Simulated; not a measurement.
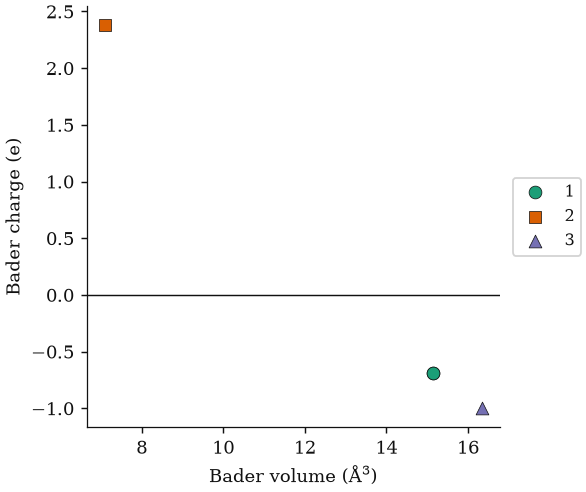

Bader charges of the atoms (positive: electrons lost), against the volumes of their basins.

Calculation on TiOF2, space group P4/mmm (No. 123), 4 atoms in the cell.

DFT PBE, scalar-relativistic, plane waves, PAW, no spin polarisation, 8×8×8 k mesh, Gaussian smearing of 0.02 eV.

> Which number is which element?

1 is F; 2 is Ti; 3 is O. The Bader charges are Ti +2.38 e, F −0.69 e and O −1.00 e.

Run time: the PBE single point behind this (4 atoms in its input) took 30 s of wall time on one thread of Intel Xeon 6975P-C (Granite Rapids). The host was shared, and the program was a development build.
